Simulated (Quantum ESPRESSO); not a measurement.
# Energy of BN along an even scaling of the cell

System: BN (R3m, 2 atoms in the cell).
Method: Kohn-Sham DFT of a periodic cell, r2SCAN, SG15 PBE 1.2, no spin polarisation (Quantum ESPRESSO 7.5).

The 7 runs differ only in the geometry, by an even scaling of the cell at fixed fractional positions. The structure derives from a Materials Project entry.

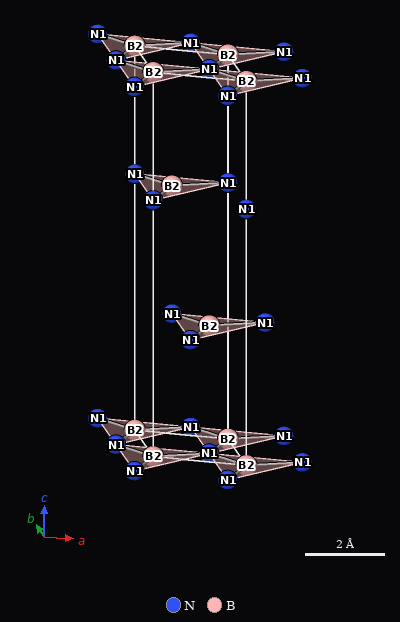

Figure 1. The structure of run 4 (polyhedral view of the cell 3 times as large as that of the calculation, set on its symmetry axes, seen slightly off an axis; polyhedra are completed across the faces of the cell; atoms are numbered from 1 in the order of the input).

### Input of run 4
```
&CONTROL
  calculation = 'scf'
  prefix = 'pwscf'
  outdir = './tmp'
  pseudo_dir = './pseudo'
  tstress = .true.
  disk_io = 'nowf'
/
&SYSTEM
  ibrav = 0
  nat = 2
  ntyp = 2
  ecutwfc = 88
  nbnd = 9
  input_dft = 'r2scan'
  occupations = 'smearing'
  smearing = 'fd'
  degauss = 0.00367493
  nosym = .true.
  nr1 = 48
  nr2 = 48
  nr3 = 48
/
&ELECTRONS
  conv_thr = 1d-08
  electron_maxstep = 120
  mixing_beta = 0.5
/
ATOMIC_SPECIES
N     14.0070 N_ONCV_PBE-1.2.upf
B     10.8100 B_ONCV_PBE-1.2.upf
CELL_PARAMETERS angstrom
   1.2511217832    0.7223354983    3.3729344033
  -1.2511217832    0.7223354983    3.3729344033
   0.0000000000   -1.4446709966    3.3729344033
ATOMIC_POSITIONS crystal
N      0.6672382000    0.6672382000    0.6672382000
B      0.0003288000    0.0003288000    0.0003288000
K_POINTS automatic
8 8 8 0 0 0
```

Command:
```bash
OMP_NUM_THREADS=1 mpirun -n 4 pw.x -nk 4 -in pw.in > pw.out
```

Lattice vectors (Å) and fractional positions of run 4:
```
   1.251122    0.722335    3.372934
  -1.251122    0.722335    3.372934
   0.000000   -1.444671    3.372934
N   0.667238  0.667238  0.667238
B   0.000329  0.000329  0.000329
```

Run 2 differs from it as follows:
```diff
-   1.2511217832    0.7223354983    3.3729344033
-  -1.2511217832    0.7223354983    3.3729344033
-   0.0000000000   -1.4446709966    3.3729344033
+   1.2342126593    0.7125730110    3.3273486205
+  -1.2342126593    0.7125730110    3.3273486205
+   0.0000000000   -1.4251460221    3.3273486205
```

### Results, with one run withheld

```tsv
run	volume per atom (Å³)	free energy per atom, from the lowest run given (meV)	pressure (GPa)	gap on the mesh (eV)
1	8.596	20.85	14.60	4.95
2	8.779	?	?	?
3	8.962	0.85	3.24	4.91
4	9.145	0.00	−1.71	4.88
5	9.328	4.55	−6.22	4.86
6	9.510	14.02	−10.34	4.83
7	9.693	28.00	−14.10	4.80
```

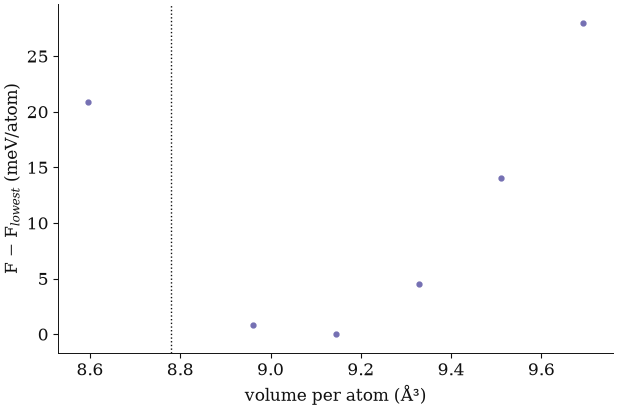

Figure 2. Free energy per atom of the runs given; the dotted line marks run 2.

What should run 2 give?

A cubic polynomial in V^(−2/3) (the Birch–Murnaghan form), fitted to the 6 runs given, misses them by at most 0.02 meV per atom. With x = V^(−2/3) − 0.22786 Å⁻², it reads F = 0.70974 − 1113.1 x + 2.9463e+05 x² − 3.3567e+05 x³ (meV per atom). At run 2 it gives 7.61 meV per atom, and the run itself gives 7.61. The slope of the fit gives a pressure −dF/dV of 8.67 GPa there, and the run prints 8.66 GPa. The fit has its minimum at 9.080 Å³ per atom, where V d²F/dV² gives 242 GPa. Cell shape and fractional positions are held, so this is the stiffness under even scaling; the relaxed bulk modulus wasn't computed and can be far lower in a crystal of layers, chains or molecules like this one. The gap on the mesh goes, without turning, from 4.95 eV in run 1 to 4.80 eV in run 7; run 2 has 4.93 eV. These are gaps of this functional on this mesh, which can miss the band edges; they aren't the measured gap.

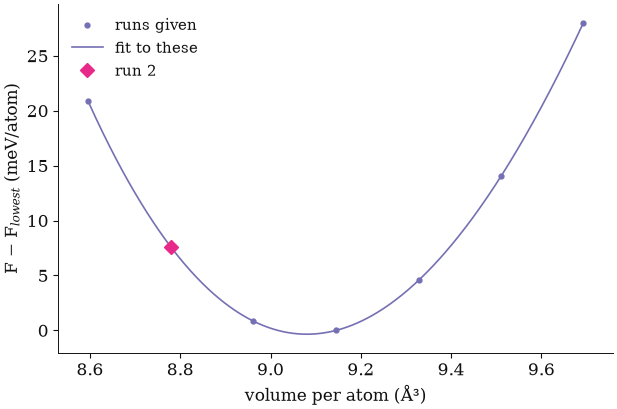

Figure 3. The fit and the withheld run.

### Some lines of the output (run 2)
```
[...]
     number of k points=   260  Fermi-Dirac smearing, width (Ry)=  0.0037
     total energy              =     -25.67628907 Ry
     total energy              =     -25.73979889 Ry
     total energy              =     -25.74392623 Ry
     total energy              =     -25.74419521 Ry
     total energy              =     -25.74425069 Ry
     total energy              =     -25.74425332 Ry
     total energy              =     -25.74425391 Ry
     total energy              =     -25.74425393 Ry
     the Fermi energy is     6.5703 ev
!    total energy              =     -25.74425394 Ry
     The total energy is F=E-TS. E is the sum of the following terms:
     Computing stress (Cartesian axis) and pressure
          total   stress  (Ry/bohr**3)                   (kbar)     P=       86.60
```

Notes: Further notes kept with the run: potentials made for another functional. Points of doubt noted for this run: potentials made for another functional.

Timing: 7 timed runs behind this (r2SCAN single point; inputs of 2 atoms) needed 66 to 79 s of wall time each (median 75 s), on 4 MPI ranks of Intel Xeon 6975P-C (Granite Rapids). The hosts were shared, so the times are rough.
